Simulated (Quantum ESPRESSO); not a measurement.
# ScS (Fm-3m) in Quantum ESPRESSO: reference runs

How does ScS come out in PBE? The cell is run as given and disturbed, then over a range of volumes.

Everything below comes from runs of Quantum ESPRESSO 7.5. Logs are shortened: lines on timing, memory, paths and dates and some standing lists are left out, and cuts for length are marked.

### 1 Starting point

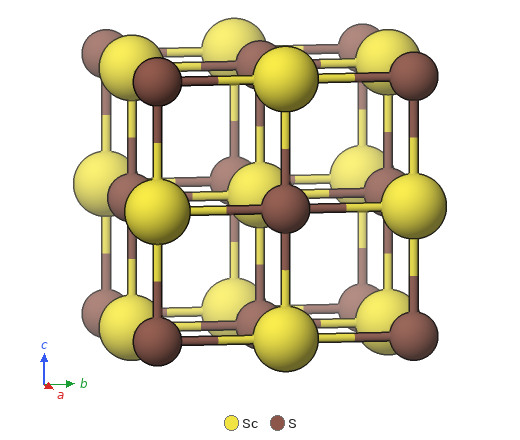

The structure, seen slightly off an axis (scandium yellow, sulfur brown).

### 2 Single point, PBE

Input file pw.in:

```
&CONTROL
  calculation = 'scf'
  prefix = 'pwscf'
  outdir = './tmp'
  pseudo_dir = './pseudo'
  tprnfor = .true.
  tstress = .true.
  disk_io = 'nowf'
/
&SYSTEM
  ibrav = 0
  nat = 2
  ntyp = 2
  ecutwfc = 60
  ecutrho = 440
  nbnd = 15
  occupations = 'smearing'
  smearing = 'fd'
  degauss = 0.00367493
/
&ELECTRONS
  conv_thr = 4d-10
  electron_maxstep = 120
  mixing_beta = 0.5
/
ATOMIC_SPECIES
Sc    44.9559 Sc_ONCV_PBE-1.0.oncvpsp.upf
S     32.0600 s_pbe_v1.4.uspp.F.UPF
CELL_PARAMETERS angstrom
   0.0000000000    2.5830000000    2.5830000000
   2.5830000000    0.0000000000    2.5830000000
   2.5830000000    2.5830000000    0.0000000000
ATOMIC_POSITIONS crystal
Sc     0.5000000000    0.5000000000    0.5000000000
S      0.0000000000    0.0000000000    0.0000000000
K_POINTS automatic
9 9 9 0 0 0
```

Potentials or basis: SSSP 1.3 efficiency PBE.

Command:

```
$ OMP_NUM_THREADS=1 pw.x -in pw.in > pw.out
```

pw.out:

```text
This program is part of the open-source Quantum ESPRESSO suite
     for quantum simulation of materials; please cite
[... 9 lines left out ...]
     --------------------
     sticks:   dense  smooth     PW     G-vecs:    dense   smooth      PW
     Sum        1429     793    241                36085    14553    2445

     Using Slab Decomposition

     bravais-lattice index     =            0
     lattice parameter (alat)  =       6.9030  a.u.
     unit-cell volume          =     232.5947 (a.u.)^3
     number of atoms/cell      =            2
     number of atomic types    =            2
     number of electrons       =        17.00
     number of Kohn-Sham states=           15
     kinetic-energy cutoff     =      60.0000  Ry
     charge density cutoff     =     440.0000  Ry
     scf convergence threshold =      4.0E-10
     mixing beta               =       0.5000
     number of iterations used =            8  plain     mixing
     Exchange-correlation=  SLA  PW   PBX  PBC
                           (   1   4   3   4   0   0   0)

     celldm(1)=   6.903006  celldm(2)=   0.000000  celldm(3)=   0.000000
     celldm(4)=   0.000000  celldm(5)=   0.000000  celldm(6)=   0.000000

     crystal axes: (cart. coord. in units of alat)
               a(1) = (   0.000000   0.707107   0.707107 )
               a(2) = (   0.707107   0.000000   0.707107 )
               a(3) = (   0.707107   0.707107   0.000000 )

     reciprocal axes: (cart. coord. in units 2 pi/alat)
               b(1) = ( -0.707107  0.707107  0.707107 )
               b(2) = (  0.707107 -0.707107  0.707107 )
               b(3) = (  0.707107  0.707107 -0.707107 )

     PseudoPot. # 1 for Sc read from file:
     Sc_ONCV_PBE-1.0.oncvpsp.upf
     Pseudo is Norm-conserving, Zval = 11.0
     Generated using ONCVPSP code by D. R. Hamann
     Using radial grid of 1662 points,  6 beta functions with:
                l(1) =   0
                l(2) =   0
                l(3) =   1
                l(4) =   1
                l(5) =   2
                l(6) =   2

     PseudoPot. # 2 for S  read from file:
     s_pbe_v1.4.uspp.F.UPF
     Pseudo is Ultrasoft + core correction, Zval =  6.0
     Generated by new atomic code, or converted to UPF format
     Using radial grid of  907 points,  6 beta functions with:
                l(1) =   0
                l(2) =   0
                l(3) =   1
                l(4) =   1
                l(5) =   2
                l(6) =   2
     Q(r) pseudized with  8 coefficients,  rinner =    1.300   1.300   1.300
                                                       1.300   1.300

     atomic species   valence    mass     pseudopotential
     Sc               11.00    44.95590     Sc( 1.00)
     S                 6.00    32.06000     S ( 1.00)

     48 Sym. Ops., with inversion, found

   Cartesian axes

     site n.     atom                  positions (alat units)
         1        Sc     tau(   1) = (   0.7071068   0.7071068   0.7071068  )
         2        S      tau(   2) = (   0.0000000   0.0000000   0.0000000  )

     number of k points=    35  Fermi-Dirac smearing, width (Ry)=  0.0037
                       cart. coord. in units 2pi/alat
        k(    1) = (   0.0000000   0.0000000   0.0000000), wk =   0.0027435
        k(    2) = (   0.0785674   0.0785674  -0.0785674), wk =   0.0219479
        k(    3) = (   0.1571348   0.1571348  -0.1571348), wk =   0.0219479
        k(    4) = (   0.2357023   0.2357023  -0.2357023), wk =   0.0219479
        k(    5) = (   0.3142697   0.3142697  -0.3142697), wk =   0.0219479
        k(    6) = (   0.1571348   0.0000000  -0.0000000), wk =   0.0164609
[... 27 lines left out ...]
        k(   34) = (  -0.0000000  -0.4714045   0.6285394), wk =   0.0658436
        k(   35) = (  -0.0785674  -0.3928371   0.7071068), wk =   0.0658436

     Dense  grid:    36085 G-vectors     FFT dimensions: (  48,  48,  48)

     Smooth grid:    14553 G-vectors     FFT dimensions: (  36,  36,  36)

     Initial potential from superposition of free atoms

     starting charge      16.9973, renormalised to      17.0000
     Starting wfcs are   14 randomized atomic wfcs +    1 random wfcs

     Self-consistent Calculation

     iteration #  1     ecut=    60.00 Ry     beta= 0.50
     Davidson diagonalization with overlap
     ethr =  1.00E-02,  avg # of iterations =  3.9

     Threshold (ethr) on eigenvalues was too large:
     Diagonalizing with lowered threshold

     Davidson diagonalization with overlap
     ethr =  2.55E-04,  avg # of iterations =  3.3

     total energy              =    -116.22547931 Ry
     estimated scf accuracy    <       0.04742417 Ry

     iteration #  2     ecut=    60.00 Ry     beta= 0.50
     Davidson diagonalization with overlap
     ethr =  2.79E-04,  avg # of iterations =  2.1

     total energy              =    -116.23826888 Ry
     estimated scf accuracy    <       0.00737526 Ry

     iteration #  3     ecut=    60.00 Ry     beta= 0.50
     Davidson diagonalization with overlap
     ethr =  4.34E-05,  avg # of iterations =  2.1

     total energy              =    -116.23971390 Ry
     estimated scf accuracy    <       0.00060673 Ry
[... 19 lines left out ...]
     total energy              =    -116.23975563 Ry
     estimated scf accuracy    <       0.00000014 Ry

     iteration #  7     ecut=    60.00 Ry     beta= 0.50
     Davidson diagonalization with overlap
     ethr =  8.16E-10,  avg # of iterations =  2.6

     total energy              =    -116.23975567 Ry
     estimated scf accuracy    <       0.00000001 Ry

     iteration #  8     ecut=    60.00 Ry     beta= 0.50
     Davidson diagonalization with overlap
     ethr =  6.79E-11,  avg # of iterations =  1.9

     End of self-consistent calculation

          k = 0.0000 0.0000 0.0000 (  1837 PWs)   bands (ev):

   -37.7214 -16.3165 -16.3165 -16.3165  -2.9803   9.6373   9.6373   9.6373
    12.3108  12.3108  12.3108  12.8138  12.8138  15.2992  21.3210

          k = 0.0786 0.0786-0.0786 (  1835 PWs)   bands (ev):

   -37.7193 -16.3402 -16.3186 -16.3186  -2.8418   8.8231   9.2286   9.2286
    12.5245  12.5245  12.5428  13.3765  13.3765  15.9469  21.0602

          k = 0.1571 0.1571-0.1571 (  1832 PWs)   bands (ev):

   -37.7142 -16.3993 -16.3238 -16.3238  -2.4655   7.3434   8.5194   8.5194
    12.8851  13.0277  13.0277  14.6162  14.6162  17.0503  20.4437

          k = 0.2357 0.2357-0.2357 (  1853 PWs)   bands (ev):

   -37.7084 -16.4653 -16.3298 -16.3298  -1.9771   6.0045   7.9477   7.9477
    13.4094  13.7167  13.7167  15.9585  15.9585  16.7216  20.2036
[... 143 lines left out ...]
   -37.6992 -16.4601 -16.3872 -16.3782  -1.7634   6.2773   7.7946   7.8708
    11.4099  14.0927  14.7224  14.9390  15.4413  16.9259  20.7653

          k =-0.0000-0.4714 0.6285 (  1815 PWs)   bands (ev):

   -37.6987 -16.4460 -16.4132 -16.3744  -1.6704   6.5089   6.9798   7.7078
    12.2505  14.3767  14.6250  14.9149  15.1018  18.0359  20.3881

          k =-0.0786-0.3928 0.7071 (  1816 PWs)   bands (ev):

   -37.6989 -16.4392 -16.4147 -16.3787  -1.6386   6.5057   7.0178   7.3677
    13.0555  13.7981  14.5991  14.9298  15.1912  19.2888  19.7935

     the Fermi energy is    12.6278 ev

!    total energy              =    -116.23975568 Ry
     estimated scf accuracy    <          6.8E-11 Ry
     smearing contrib. (-TS)   =      -0.00062381 Ry
     internal energy E=F+TS    =    -116.23913186 Ry

     The total energy is F=E-TS. E is the sum of the following terms:
     one-electron contribution =     -27.36503259 Ry
     hartree contribution      =      20.19117184 Ry
     xc contribution           =     -20.59576489 Ry
     ewald contribution        =     -88.46950622 Ry

     convergence has been achieved in   8 iterations

     Forces acting on atoms (cartesian axes, Ry/au):

     atom    1 type  1   force =     0.00000000    0.00000000    0.00000000
     atom    2 type  2   force =     0.00000000    0.00000000    0.00000000

     Total force =     0.000000     Total SCF correction =     0.000000

     Computing stress (Cartesian axis) and pressure

          total   stress  (Ry/bohr**3)                   (kbar)     P=       32.55
   0.00022126   0.00000000  -0.00000000           32.55        0.00       -0.00
   0.00000000   0.00022126  -0.00000000            0.00       32.55       -0.00
  -0.00000000  -0.00000000   0.00022126           -0.00       -0.00       32.55

=------------------------------------------------------------------------------=
   JOB DONE.
=------------------------------------------------------------------------------=
```

It took 15 s on 1 thread of Arm Neoverse V2, shared host; peak memory 0.17 GiB.

Results:

* Free energy: -1581.5224 eV
* Pressure: 3.3 GPa
* Band gap on the k mesh: none (metal or under the smearing width)

Caveat: an odd number of electrons without spin polarisation forces a metal; a magnetic or distorted state may lie lower.

### 3 Single point, PBE (atoms moved at random, drawn with an rms of 0.05 Å)

pw.in: that of step 2 with these lines changed.

```diff
@@ -33,4 +33,4 @@
 ATOMIC_POSITIONS crystal
-Sc     0.5000000000    0.5000000000    0.5000000000
-S      0.0000000000    0.0000000000    0.0000000000
+Sc     0.4977800000    0.5023310000    0.5150290000
+S     -0.0024140000    0.0067770000   -0.0065100000
 K_POINTS automatic
```

Potentials or basis: SSSP 1.3 efficiency PBE.

Command:

```
$ OMP_NUM_THREADS=1 pw.x -in pw.in > pw.out
```

Wall time 2.2 min (1 thread of Arm Neoverse V2, shared host); peak memory 0.3 GiB.

The run converged. Its results:

- Free energy: -1581.5037 eV
- Pressure: 3.5 GPa
- Largest force: 0.520 eV/Å
- Band gap on the k mesh: none (metal or under the smearing width)

Forces in eV/Å, atoms in the order of the input:
```
Sc  -0.317 -0.405  0.078
S    0.317  0.405 -0.078
```

Stress tensor (GPa, compression positive):
```
 3.59 -0.07  0.02
-0.07  3.83  0.02
 0.02  0.02  3.22
```

Levels at points of the mesh, in eV from the Fermi level:
| k point | band 6 | band 7 | band 8 | band 9 | band 10 | band 11 |
| --- | --- | --- | --- | --- | --- | --- |
| (0.00, 0.00, 0.00) | -3.02 | -3.01 | -3.01 | -0.31 | -0.28 | -0.26 |

Caveat: an odd number of electrons without spin polarisation forces a metal; a magnetic or distorted state may lie lower.

### 4 Single point, PBE, 16.20 Å³/atom

pw.in: that of step 3 with these lines changed.

```diff
@@ -29,8 +29,8 @@
 CELL_PARAMETERS angstrom
-   0.0000000000    2.5830000000    2.5830000000
-   2.5830000000    0.0000000000    2.5830000000
-   2.5830000000    2.5830000000    0.0000000000
+   0.0000000000    2.5302709188    2.5302709188
+   2.5302709188    0.0000000000    2.5302709188
+   2.5302709188    2.5302709188    0.0000000000
 ATOMIC_POSITIONS crystal
-Sc     0.4977800000    0.5023310000    0.5150290000
-S     -0.0024140000    0.0067770000   -0.0065100000
+Sc     0.5000000000    0.5000000000    0.5000000000
+S      0.0000000000    0.0000000000    0.0000000000
 K_POINTS automatic
```

Command:

```
$ OMP_NUM_THREADS=1 pw.x -in pw.in > pw.out
```

Run time: 15 s. Hardware: 1 thread of Arm Neoverse V2, shared host; peak memory 0.16 GiB.

Results (log left out):

```
Free energy            : -1581.4317 eV
Pressure               : 11.2 GPa
Band gap on the k mesh : none (metal or under the smearing width)
```

Caveat: an odd number of electrons without spin polarisation forces a metal; a magnetic or distorted state may lie lower.

[end of part 1 of 2]
